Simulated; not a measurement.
**Phonon calculation of ZrS**

The run: phonon calculation of ZrS (Fm-3m, 2 atoms in the cell). Method and program: DFT LDA, scalar-relativistic, plane waves, PAW, no spin polarisation.

The structure derives from an entry of the Crystallography Open Database. It belongs to a series of runs on one base structure; here: phonons at volume × 0.98.

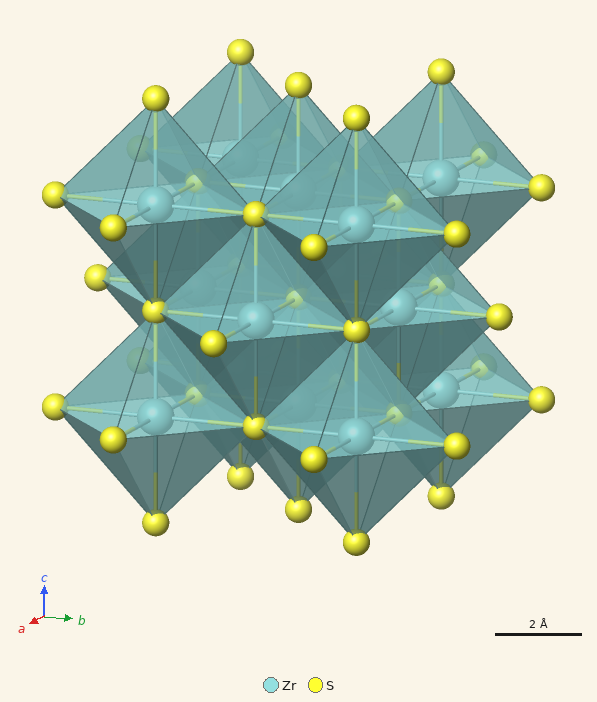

Figure 1. The input geometry (polyhedral view of the cell 4 times as large as that of the calculation, set on its symmetry axes, seen slightly off an axis; polyhedra are completed across the faces of the cell). An atom can appear more than once, as a periodic image.

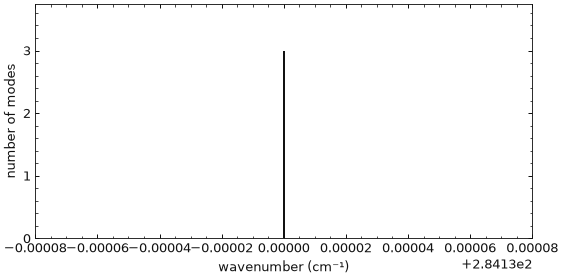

Figure 2. Optical phonons at the zone centre (no LO–TO term); neighbouring modes closer than 3 cm⁻¹ are counted in one stick. 3 modes from 284 to 284 cm⁻¹, none imaginary.

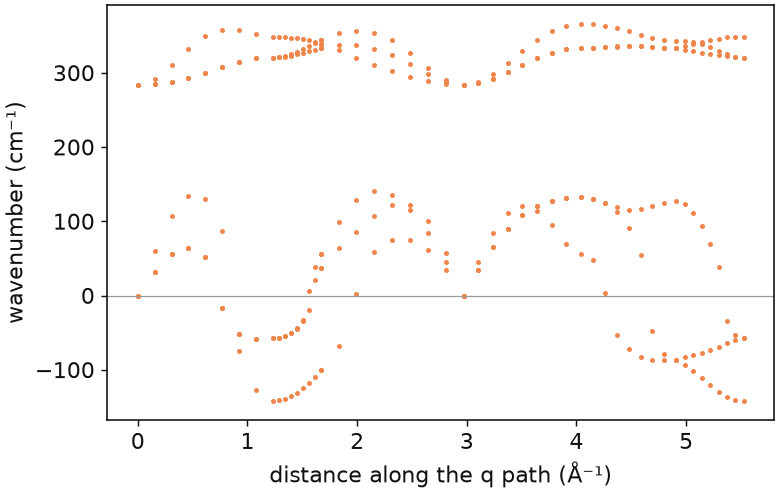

Figure 3. Phonon frequencies along the path of the input (imaginary ones negative). The highest is 366 cm⁻¹; the lowest is 142i cm⁻¹, so the structure is dynamically unstable.

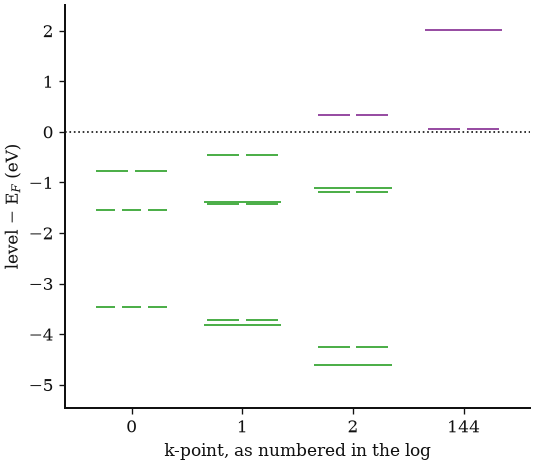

Figure 4. Kohn–Sham levels near the Fermi level (dotted) at the few k-points that the log prints; levels within 0.02 eV of each other stand side by side. The system is metallic on the full mesh.

The input and output of the run follow.

**Input**
```yaml
crystal:
  lattice:
    - [0.0, 2.5508291108, 2.5508291108]
    - [2.5508291108, 0.0, 2.5508291108]
    - [2.5508291108, 2.5508291108, 0.0]
  atoms:
    - { symbol: Zr, position: [0.0, 0.0, 0.0] }
    - { symbol: S, position: [0.5, 0.5, 0.5] }
basis:
  ecutwfc: 420
kpoints:
  mp_grid: { grid: [16, 16, 16] }
hamiltonian:
  xc: lda
scf:
  occupations: { method: fermi_dirac, width: 0.15 }
output:
  eigenvalues: true
phonons:
  method: dfpt
  eigenvectors: true
  qmesh: [4, 4, 4]
  temperatures: { t_max: 1000, t_step: 100 }
  qpath:
    path:
      - [[0.0, 0.0, 0.0], [0.5, 0.0, 0.5], [0.625, 0.25, 0.625]]
      - [[0.375, 0.375, 0.75], [0.0, 0.0, 0.0], [0.5, 0.5, 0.5], [0.5, 0.25, 0.75], [0.5, 0.0, 0.5]]
    npoints: 8
```

Run as:
```bash
dft run input.yaml --threads 2 --pin off --max-ram 6144MiB --backend cpu --events-out ev --progress --plain --runs-dir out
```

**What the program printed**
```
band count auto-derived: 14 (N_el = 18.0; filled up to band 9; 13 by the electrons, moments and atoms)
Engine: dft, x86_64-unknown-linux-gnu
Pseudopotentials: kind: paw
Pseudopotential: Zr, paw, valence charge 12, recommended cutoff 420 eV (normal), Zr.paw
Pseudopotential: S, paw, valence charge 6, recommended cutoff 420 eV (normal), S.paw
Functional definition: SPW92
  exchange = slater_x
  correlation = pw_c
Crystal: 2 atoms, lattice volume = 33.195 Å³
Basis set: ecut = 420 eV, 645 PW (Γ), exchange–correlation on 50×50×50 points (8 copies of the dense FFT grid, shifted against one another)
Bands: 14, of which v1, the nominal top of the filled ones, is band 9 counted from 1 (8 counted from 0)
Symmetry: 48 space group operations
k-points: 145 of 4096
Non-local potential: Zr, projectors of the file, l = 0: 3, l = 1: 2, l = 2: 2, l = 3: 2
Non-local potential: S, projectors of the file, l = 0: 2, l = 1: 2, l = 2: 2
PAW form: soft (Blöchl's): semilocal exchange-correlation on the pseudo side does not see the compensation charge
PAW frozen core: Zr, regenerated for the run's functional, and the local potential with it (the file was generated under x = pbe(κ = 0.804, μ = 0.2195149727645171), c = pbe(β = 0.06672455060314922))
PAW frozen core: S, regenerated for the run's functional, and the local potential with it (the file was generated under x = pbe(κ = 0.804, μ = 0.2195149727645171), c = pbe(β = 0.06672455060314922))
PAW one-centre angular grid: Zr, 590 points (default); XC on 64 Gauss nodes
PAW one-centre angular grid: S, 110 points (default); XC on 64 Gauss nodes
Initial density: superposition of atomic densities (neutral atoms: chi_scale 0, normalization atom), corrected by the library's trained network
Initial wavefunctions: pseudopotential atomic-orbital guess
Functional: x = slater, c = lda
SCF iter   1: F=—  HF=-4950.232719 eV  |F-HF|=—  |Δ(HF+E_count)|=         —  Δρ=5.28e-3  dr2=3.30e-3  ethr=1.77e-3  ⟨swp⟩=5.1  Hψ=11232  notcnv=0
preconditioner: auto → Kerker (q_TF=auto, 2.464 Å⁻¹)  [metal: Δε(μ)=0.016 eV  Ē_g=9.758 eV  σ=0.150 eV  W_gap=0.03  n_scr=14 (ndim 8)  ℏωp=20.4 eV  f_vac=0.000  D(μ)=1.18/eV (n_scr^D=14)]
SCF iter   2: F=—  HF=-4950.230581 eV  |F-HF|=—  |Δ(HF+E_count)|=   2.14e-3  Δρ=3.12e-3  dr2=1.28e-3  ethr=1.83e-5  ⟨swp⟩=1.6  Hψ=3338  notcnv=0
SCF iter   3: F=—  HF=-4950.230264 eV  |F-HF|=—  |Δ(HF+E_count)|=   3.17e-4  Δρ=2.30e-4  dr2=9.40e-6  ethr=7.11e-6  ⟨swp⟩=1.0  Hψ=2030  notcnv=0
SCF iter   4: F=—  HF=-4950.230261 eV  |F-HF|=—  |Δ(HF+E_count)|=   2.89e-6  Δρ=1.04e-4  dr2=1.66e-6  ethr=5.22e-8  ⟨swp⟩=2.5  Hψ=3013  notcnv=0
SCF iter   5: F=—  HF=-4950.230262 eV  |F-HF|=—  |Δ(HF+E_count)|=   6.28e-7  Δρ=1.86e-5  dr2=1.45e-7  ethr=9.21e-9  ⟨swp⟩=2.9  Hψ=3604  notcnv=0
SCF iter   6: F=—  HF=-4950.230262 eV  |F-HF|=—  |Δ(HF+E_count)|=   4.01e-8  Δρ=6.02e-6  dr2=1.36e-8  ethr=8.07e-10  ⟨swp⟩=2.5  Hψ=2986  notcnv=0
SCF iter   7: F=—  HF=-4950.230262 eV  |F-HF|=—  |Δ(HF+E_count)|=   3.16e-9  Δρ=1.40e-6  dr2=7.87e-10  ethr=7.54e-11  ⟨swp⟩=2.6  Hψ=3429  notcnv=0
SCF iter   8: F=-4950.230262 eV  HF=-4950.230262 eV  |F-HF|=3.64e-12  |Δ(HF+E_count)|=  1.44e-10  Δρ=2.01e-7  dr2=8.25e-12  ethr=1.00e-12  ⟨swp⟩=4.4  Hψ=9392  notcnv=0
SCF 1 converged in 8 iterations: F = -4950.230262 eV  dr2 = 8.25e-12
  greatest PAW one-centre occupation: 0.997 electrons in one spin orbital (limit 2), on the Zr atom at site 0 (counted from 0), in its partial waves of l = 0
Initial density: read from a saved state, or passed on in memory by an earlier SCF of this step, an earlier step, the calling program or the single point that the run made first
iter 1 solved again at ethr=1.38e-7 eV; its pass at ethr=3.10e-3 eV (dr2=2.49e-5 eV) is discarded
SCF iter   1: F=—  HF=-4950.230261 eV  |F-HF|=—  |Δ(HF+E_count)|=         —  Δρ=7.53e-7  dr2=1.07e-10  ethr=1.38e-7  ⟨swp⟩=2.9  Hψ=16644  notcnv=0
eigensolver tolerance schedule: the retry pair's looser diagonalisation over-reported the residual by 231922.09 of it (diagonalisation noise at an unbounded share of the residual, at the tolerance the schedule requests for it); recorded, not acted on — ethr = c·dr2/N_el stays at c = 1.0e-1
preconditioner: auto → Kerker (q_TF=auto, 2.464 Å⁻¹)  [metal: Δε(μ)=0.017 eV  Ē_g=9.766 eV  σ=0.150 eV  W_gap=0.03  n_scr=14 (ndim 8)  ℏωp=20.4 eV  f_vac=0.000  D(μ)=1.18/eV (n_scr^D=14)]
SCF iter   2: F=—  HF=-4950.230262 eV  |F-HF|=—  |Δ(HF+E_count)|=   3.90e-7  Δρ=2.70e-7  dr2=1.58e-11  ethr=1.00e-12  ⟨swp⟩=3.1  Hψ=4691  notcnv=0
SCF iter   3: F=-4950.230262 eV  HF=-4950.230262 eV  |F-HF|=9.09e-13  |Δ(HF+E_count)|=  7.28e-12  Δρ=1.69e-7  dr2=5.72e-12  ethr=1.00e-12  ⟨swp⟩=2.8  Hψ=5282  notcnv=0
SCF 2 converged in 3 iterations: F = -4950.230262 eV  dr2 = 5.72e-12
phonons: the bands overlap, so this run is a metal and interpolates without the dipole-dipole term. If the crystal is really an insulator or semiconductor, its LO-TO splitting is missing
NSCF: frozen V_eff on 145 k-points
NSCF: frozen V_eff on 349 k-points
DFPT response loops at q = (0, 0, 0) (fractional): preconditioner auto → Kerker (q_TF=auto, 2.464 Å⁻¹) (partly filled bands, converged f_vac=0.000); β = 1.00, the filter's whole step (`scf.mixing.beta` (0.50) is not read by the response loops under this deck's `scf.mixing.preconditioner`; to damp them name `kerker` or `kerker_dos`, under which they read `scf.mixing.beta`, and type it under 1.00, their step now; both keys bind the ground state too); Broyden in place of MSR1
NSCF: frozen V_eff on 4352 k-points
DFPT response loops at q = (0, 0, 0.25) (fractional): mixed as the last ones told, above
NSCF: frozen V_eff on 2196 k-points
DFPT response loops at q = (0, 0, -0.5) (fractional): mixed as the last ones told, above
NSCF: frozen V_eff on 2320 k-points
DFPT response loops at q = (0, 0.25, 0.25) (fractional): mixed as the last ones told, above
NSCF: frozen V_eff on 8192 k-points
DFPT response loops at q = (0, 0.25, -0.5) (fractional): mixed as the last ones told, above
NSCF: frozen V_eff on 4352 k-points
DFPT response loops at q = (0, 0.25, -0.25) (fractional): mixed as the last ones told, above
NSCF: frozen V_eff on 1242 k-points
DFPT response loops at q = (0, -0.5, -0.5) (fractional): mixed as the last ones told, above
NSCF: frozen V_eff on 2320 k-points
DFPT response loops at q = (0.25, -0.5, -0.25) (fractional): mixed as the last ones told, above
SCF converged after 8 iterations
Free energy (F): -4950.230262 eV
Harris-Foulkes:  -4950.230262 eV  (|F-HF|=3.64e-12)
Internal energy: -4950.141675 eV  (E = F + TS)
E sigma→0 (E₀):  -4950.185969 eV
Entropy (-TS):   -0.088586 eV (-44.293 meV/atom)
Fermi energy:    15.751786 eV
--- Per-component energies (eV) ---
  E_band       = -51.133662
  E_kinetic    = 450.092326
  E_local      = -655.659623  (includes V_loc(G=0)·N_el)
  E_nonlocal   = 112.983902
  E_hartree    = 207.278831
  E_xc         = -260.909483
  E_vxc        = -283.843045  (∫ρ·V_xc dr)
  E_paw        = -3418.305438  (= ΣΔE_a)
  E_vpaw       = -89.264877  (= ΣTr[D̂ρ^β])
  E_aug_tail   = 0.000025  (compensation charges beyond the density's cutoff)
  E_ewald      = -1386.145816
  E_core_change = 0.523598  (= ΣΔE_core)
  E_smearing   = -0.088586  (= −TS)
  E_closure    = -0.000000  (closes the sum)
  Σ components = -4950.230262   (vs F -4950.230262, Δ=0.00e0)
--- Band table (eV; the first three rows and the last of 145) ---
  k-point 0: bands = ["-33.8857", "-11.9020", "-11.9020", "-11.9020", "-0.3857", "12.2816", "12.2816", "12.2816", "14.2110", "14.2110", "14.2110", "14.9703", "14.9703", "18.3193"]
  k-point 1: bands = ["-33.8841", "-11.9223", "-11.9036", "-11.9036", "-0.3250", "11.9249", "12.0232", "12.0232", "14.3178", "14.3178", "14.3722", "15.2919", "15.2919", "18.5578"]
  k-point 2: bands = ["-33.8797", "-11.9793", "-11.9082", "-11.9082", "-0.1492", "11.1457", "11.4901", "11.4901", "14.5705", "14.5705", "14.6499", "16.0773", "16.0773", "19.1879"]
  k-point 144: bands = ["-33.8319", "-12.1718", "-12.1718", "-12.0807", "0.9299", "9.3946", "9.7183", "9.7183", "15.8117", "15.8117", "17.7589", "18.4693", "18.5318", "24.3242"]
--- Phonons (Γ-DFPT): 2 representative perturbations + reference (Σ response iterations 6) ---
  ASR residual: 1.346e-3 → 0.000e0 eV/Å²; symmetrization residual: 6.795e-7 eV/Å²
  ASR residual per site (eV/Å²): 1.35e-3 1.79e-4
  Γ frequencies (cm⁻¹): 0.00 0.00 0.00 284.13 284.13 284.13
--- Phonons (arbitrary-q DFPT): 8 irreducible q on the 4×4×4 mesh ---
  q = [0.0000, 0.0000, 0.0000] (star 1, of the zone-centre solve; hermiticity 1.93e-7, symmetrization 3.45e-14): -0.00 -0.00 -0.00 284.13 284.13 284.13
  q = [0.0000, 0.0000, 0.2500] (star 8, 2 solved perturbations on 2176 of 4096 k-point pairs; hermiticity 2.07e-7, symmetrization 1.33e-13): 108.06 108.06 120.72 310.92 310.92 329.28
  q = [0.0000, 0.0000, -0.5000] (star 4, 2 solved perturbations on 1098 of 4096 k-point pairs; hermiticity 1.85e-14, symmetrization 8.53e-14): 56.53 132.65 132.65 333.00 333.00 366.26
  q = [0.0000, 0.2500, 0.2500] (star 6, 4 solved perturbations in 3616 linear systems a pass and spin channel, the states on 1160 of 4096 k-point pairs; hermiticity 8.48e-8, symmetrization 1.61e-14): 51.72 51.72 130.28 299.62 299.62 349.68
  q = [0.0000, 0.2500, -0.5000] (star 24, 4 solved perturbations in 12544 linear systems a pass and spin channel, the states on 4096 of 4096 k-point pairs; hermiticity 6.50e-8, symmetrization 1.32e-14): -84.50 61.05 95.29 329.50 338.02 353.50
  q = [0.0000, 0.2500, -0.2500] (star 12, 4 solved perturbations in 6672 linear systems a pass and spin channel, the states on 2176 of 4096 k-point pairs; hermiticity 1.46e-7, symmetrization 1.63e-14): 49.50 100.49 138.42 314.05 334.65 355.79
  q = [0.0000, -0.5000, -0.5000] (star 3, 4 solved perturbations in 1940 linear systems a pass and spin channel, the states on 621 of 4096 k-point pairs; hermiticity 2.55e-7, symmetrization 3.80e-14): -141.91 -57.62 -57.62 320.83 320.83 348.93
  q = [0.2500, -0.5000, -0.2500] (star 6, 4 solved perturbations in 3498 linear systems a pass and spin channel, the states on 1160 of 4096 k-point pairs; hermiticity 1.32e-7, symmetrization 7.57e-14): -87.24 -87.24 127.16 333.52 333.52 343.51
  sum rule: each row above includes the acoustic sum rule's correction from the zone centre's row sums; it moved no ω² by more than (2.00 cm⁻¹)²
  mesh force constants: q→R imaginary residual 6.30e-18; ASR residual 1.346e-3 → 0.000e0 eV/Å²; symmetrization residual 2.665e-15 eV/Å²
  interpolated dispersion: 50 rows × 6 modes
  density of states and harmonic sums: on the 24×24×24 q-mesh, interpolated from the force constants of a 4×4×4 supercell (no non-analytic term)
  largest difference from the sums on the solved wave vectors: F 1.49e-2 eV, S 2.45e-5 and C_V 9.53e-6 eV/K
  zero-point energy: 0.074192 eV/cell   skipped modes (ω ≤ 0): 350, of them read as no rigid motion or as one in doubt: 347 (8.605e-1 modes/cell left out, lowest -141.91 cm⁻¹)   left out of the sums: 1.43e-1 of the cell's modes: C_V's classical limit lies that fraction below 3 k_B per atom; for a crystal, a wire or a layer, F and S can be off by more, and a phonons.interpolated_qmesh denser along its periods is the remedy for the sampling
```

**File phthermo.tsv**
```
# format = dft-phthermo/1
# interpolated_qmesh = 24 24 24
# force_constants_supercell = 4 4 4
# non_analytic_term = not included (the non-analytic LO-TO correction is not applied to the interpolated dynamical matrix; polar crystals: no LO-TO splitting at GAMMA, and LO and other optical branches, acoustic branches and sound speeds, and with them the density of states and the thermodynamics, can be off between the wave vectors that the force constants were sampled on, most near GAMMA; a larger extent of the force constants narrows that region and is not shown to mend the acoustic slopes)
# zero_point_energy_ev = 7.4191932729e-2
# n_skipped_modes = 350
# share_of_modes_left_out = 1.4344618056e-1
# vibrations_at_or_below_zero_n_entries = 347
# vibrations_at_or_below_zero_modes_per_cell = 8.6046006944e-1
# vibrations_at_or_below_zero_lowest_omega_inv_cm = -141.913
# rigid_motions_known_by = geometry
# t_k	f_vib_ev	s_ev_per_k	c_v_ev_per_k
0.0000	7.4191932729e-2	0.0000000000e0	0.0000000000e0
100.0000	6.6859193290e-2	1.7457485211e-4	2.0796000082e-4
200.0000	3.9493243920e-2	3.6623713155e-4	3.4070158480e-4
300.0000	-4.9261916838e-3	5.1546319182e-4	3.9093246909e-4
400.0000	-6.2486901929e-2	6.3121935273e-4	4.1215147629e-4
500.0000	-1.3042386441e-1	7.2444742071e-4	4.2273646307e-4
600.0000	-2.0685991017e-1	8.0209604428e-4	4.2870445232e-4
700.0000	-2.9046915279e-1	8.6847820519e-4	4.3238004835e-4
800.0000	-3.8027393345e-1	9.2638280570e-4	4.3479738327e-4
900.0000	-4.7552662798e-1	9.7769677023e-4	4.3646933835e-4
1000.0000	-5.7563828614e-1	1.0237489662e-3	4.3767265317e-4
```

**Results in brief**

```json
{"quantity": "outcome", "value": "converged"}
{"quantity": "space group (tolerance 0.01 Å)", "value": "Fm-3m (225)"}
{"quantity": "electrons treated", "value": "18"}
{"quantity": "free energy", "value": "−4950.2303 eV"}
{"quantity": "Fermi energy", "value": "15.752 eV"}
{"quantity": "gap on the k-point mesh", "value": "none (metallic)"}
{"quantity": "hardware", "value": "2 threads of Intel Xeon @ 2.50GHz (Skylake/Cascade Lake), 189 GiB of memory available, shared host"}
{"quantity": "wall time", "value": "25 min (CPU time 49 min)"}
{"quantity": "peak memory", "value": "3.8 GiB"}
```

Results are sensitive to the k-point mesh.
